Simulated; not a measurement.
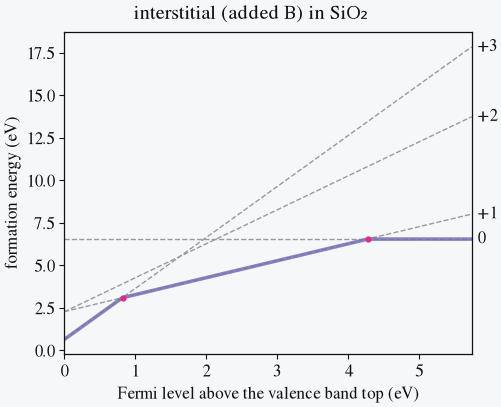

The figure shows the formation energy of each charge state against the Fermi level for interstitial (added B) in SiO₂. The thick line follows the lowest charge state; the axis spans the host's computed gap.

Cell as given: a = 5.120 Å, b = 5.120 Å, c = 5.120 Å, α = 121.21°, β = 121.21°, γ = 87.91°; 6 atoms.

Calculation: charge states of a point defect in a periodic supercell, each relaxed, energies over the elements' standard states with the Fermi level at the host's valence band top, point-charge and potential alignment terms added, no band filling term, levels over that top; plane waves with PAW datasets; energies extrapolated to zero smearing. Level: PBE, allowed.

- host atoms in supercell: 48
- wave cutoff: 420 eV
- k mesh: 2×2×2
- occupations: Gaussian
- smearing width: 0.01 eV
- k shift: (0, 0, 0) (mesh steps)
- start displacement: 0 Å
- defect kind: interstitial
- removed element: none
- added element: B
- defect place: (0.3333, 0.125, 0.7083) (fraction of the host cell vector)
- host gap: 5.738 eV
- static dielectric xx yy zz: (3.88, 3.88, 4.09)

Question: Where do the charge transition levels lie?

Answer: The stable charge changes at 0.82 eV (+3/+1) and 4.27 eV (+1/0) above the valence band top.

Question: Which charge is stable in p-type, intrinsic and n-type conditions?

Answer: Of the charges run, the lowest is +3 at the valence band top, +1 at mid-gap and 0 at the conduction band bottom, 5.74 eV higher.

Limits of the calculation: charged cell in a neutralising background; coarse k mesh; potential alignment in doubt; small supercell; symmetry that the supercell leaves at the site kept.

The computed values:

```tsv
charge	formation energy with the Fermi level at the valence band top (eV)
+3	0.64
+2	2.27
+1	2.28
0	6.55
```

Wall-clock times: PBE single point (48 atoms), 12 s; PBE relaxation (4 runs, 49 atoms), 3.5 to 16 min each. They ran on 4 threads of Arm Neoverse V1. Launch command of the longest: `dft run input.yaml --threads 4 --pin off --max-ram 10240MiB --backend cpu --events-out ev --progress --plain --runs-dir out`. The times give a sense of scale, and aren't a controlled comparison. The machines were shared, so the times are rough. The program was a development build.
